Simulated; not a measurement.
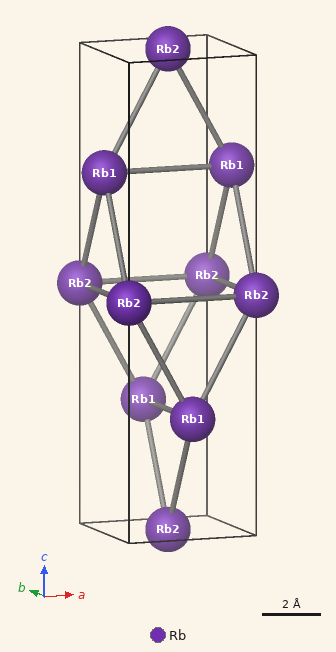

Reference structure: crystalline Rb (set up in I4_1/amd). The picture is a ball-and-stick view of the conventional cell (2 times the calculation's cell), seen from a free direction. Lengths and directions refer to the drawn axes.

Method: DFT, r2SCAN, all-electron PAW with datasets made for the crystal, scalar-relativistic. (plane-wave cutoff 180 eV; k-point mesh 12 × 12 × 12; occupations fermi dirac; smearing width 0.03 eV; no spin polarisation)

Now this is done to it. All lengths are scaled by −2.0 % (volume −6.0 %), the atoms keeping their fractional coordinates. No relaxation follows.

Q: What is the effect?

A: Some distances before and after: Rb–Rb 4.866 → 4.767 Å, Rb–Rb 4.758 → 4.662 Å. The space group stays I4_1/amd (No. 141). The energy rises by 4.2 meV per atom. The pressure goes from 0.0 to 0.2 GPa. The principal stresses (compression positive) are 0.3 GPa along c and 0.1 GPa across it. All forces vanish by symmetry.

The changed structure in the same view:

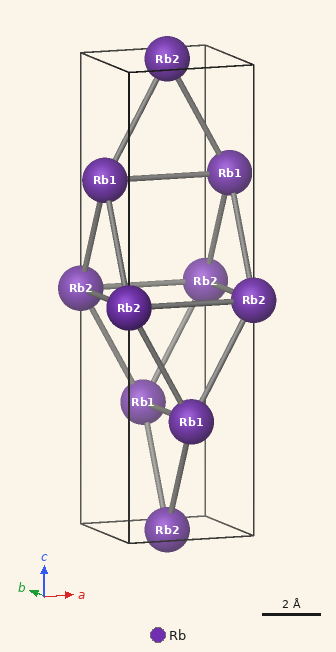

Of two timed runs behind this (inputs of 2 atoms), the shorter took 53 s of wall time and the longer 69 s, on one thread (processor not recorded). Launch command: `dft run input.yaml --threads 1 --pin off --max-ram 2048MiB --backend cpu --events-out ev --progress --plain --runs-dir out`. The program was a development build.
